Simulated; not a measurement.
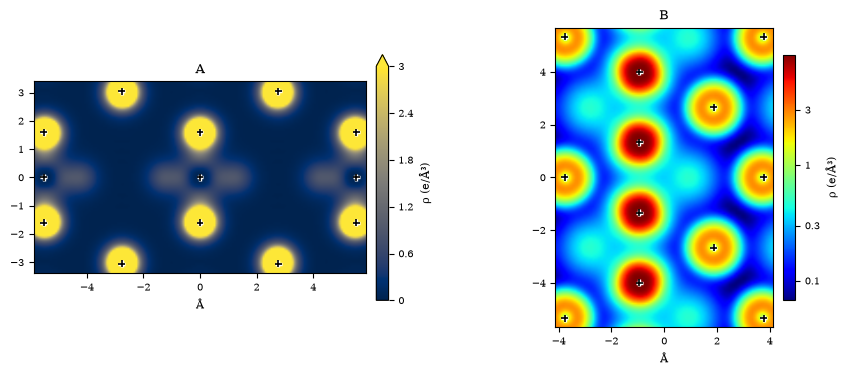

The valence pseudo-density of 2 systems, each on a plane through atoms (crosses mark nuclei in the plane).

Level of theory: DFT r2SCAN, scalar-relativistic, plane waves, PAW.

System 1: SrIr2, the (101) plane of the conventional cell. Space group Fd-3m; changed on purpose from its base cell (volume × 0.94); computed pressure about 12 GPa in this cell; computed without spin polarisation.

System 2: PF5, the (100) plane of the conventional cell. Space group P6₃/mmc; a structure from a database of computed crystals, not necessarily the ambient phase.

```
P F
1.0
     5.52805    0.00000    0.00000
    -2.76403    4.78743    0.00000
     0.00000    0.00000    6.08593
P F
2 10
Direct
  0.66667 0.33333 0.75000
  0.33333 0.66667 0.25000
  0.82721 0.65442 0.75000
  0.17279 0.82721 0.25000
  0.33333 0.66667 0.51173
  0.66667 0.33333 0.01173
  0.66667 0.33333 0.48827
  0.33333 0.66667 0.98827
  0.17279 0.34558 0.25000
  0.82721 0.17279 0.75000
  0.34558 0.17279 0.75000
  0.65442 0.82721 0.25000
```

> Which map belongs to which system?

Panel A is system 2, PF5: the plane holds P and F. P–F (1.59 Å): ρ is about 1.5 e/Å³ halfway. Panel B is system 1, SrIr2: the plane holds Sr and Ir. Ir–Ir (2.67 Å): ρ is about 0.47 e/Å³ halfway.

Wall-clock times: r2SCAN single point (6 atoms), 18 s on one thread; r2SCAN cell relaxation (12 atoms), 49 s on 2 threads. They ran on Intel Xeon Platinum 8488C (Sapphire Rapids). Each time covers all that its run computed. The hosts were shared, so the times are rough. The program was a development build.
